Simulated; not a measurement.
The structure in question:

```cif
data_structure
_symmetry_space_group_name_H-M 'P 1'
_symmetry_Int_Tables_number 1
_cell_length_a 4.3933
_cell_length_b 4.3961
_cell_length_c 4.3356
_cell_angle_alpha 88.874
_cell_angle_beta 91.111
_cell_angle_gamma 91.015
_cell_volume 83.69
loop_
_atom_site_label
_atom_site_type_symbol
_atom_site_fract_x
_atom_site_fract_y
_atom_site_fract_z
_atom_site_occupancy
Ga1 Ga 0.50000 0.00000 0.00000 1
N1 N 0.50366 0.46531 0.03125 1
Ga2 Ga 0.00000 0.50000 0.00000 1
N2 N 0.00366 0.96531 0.03125 1
Ga3 Ga 0.00000 0.00000 0.50000 1
N3 N 0.00366 0.46531 0.53125 1
Ga4 Ga 0.50000 0.50000 0.50000 1
N4 N 0.50366 0.96531 0.53125 1
```

### What would you see if this were drawn?

The stoichiometry is GaN. No point symmetry survives, so the space group is P1. It is a distorted form of a face-centred cubic structure, space group Fm-3m (No. 225) within 0.45 Å: rock salt (NaCl type). The cell holds 8 atoms (4 Ga, 4 N), Z = 4. Ga is coordinated by six N in a distorted octahedral arrangement at 2.04 to 2.35 Å. The coordination shell of N holds six Ga in a distorted octahedral arrangement at 2.04 to 2.35 Å. The bonds build a three-dimensional framework.

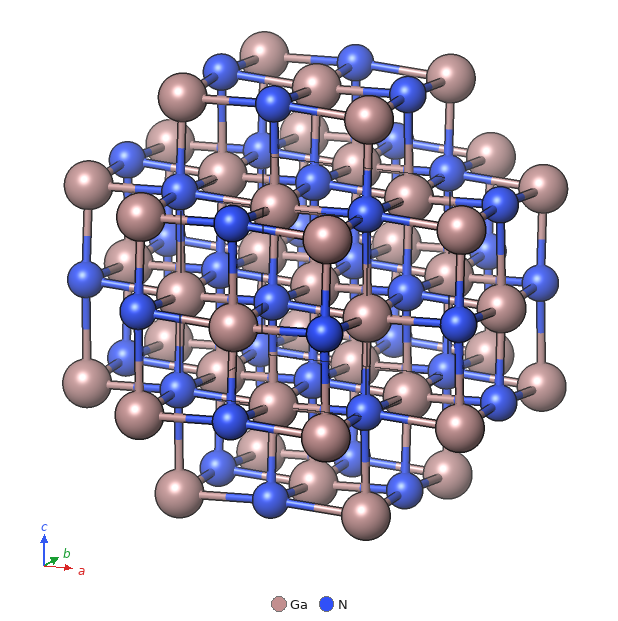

An orthographic ball-and-stick view of the structure, slightly off an axis. One drawn cell (a repeat of the simulation cell) is framed, with atoms on its boundary repeated. Neighbours across the faces are drawn wherever a bond reaches them.

It goes back to a structure listed in the Materials Project. The cell was then strained or its atoms displaced on purpose. It was the input of a calculation with the program.

At this level of theory the cell isn't at rest (stretched, at -16 GPa), so its distances can differ from those at equilibrium, the more so the softer the solid.

Run time: the PBEsol single point behind this (2 atoms in its input) needed 41 s (wall time) on one thread (processor not recorded). The program was a development build.
